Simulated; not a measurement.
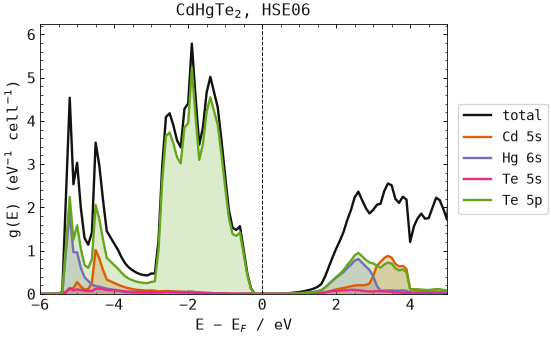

Describe the figure.

Density of states of CdHgTe₂, space group R3m, 4 atoms in the cell. Method: DFT HSE06, scalar-relativistic, plane waves, PAW, no spin polarisation, 6×6×6 k mesh, 420 eV cutoff, Gaussian smearing of 0.1 eV. Energies are counted from the Fermi level. The partial curves are projected on Löwdin-orthogonalised atomic shells; they sum to less than the total at higher energies, where shells without a projector contribute.

There is a gap; over the k points computed it is 0.44 eV. By projected weight, the top eV of the valence band is Te 5p almost alone. The upper group of valence states starts about 5.1 eV under the valence-band top (which lies at −0.2 eV on this axis), with a gap beneath it; it holds about 12 electrons a cell.

Spin-orbit coupling is left out, which matters for Hg and Te.

The HSE06 single point behind this (4 atoms in its input) needed 19 min on 2 threads of Intel Xeon 6975P-C (Granite Rapids), with a peak memory of 4.3 GiB. The host was shared with other jobs. The program was a development build.
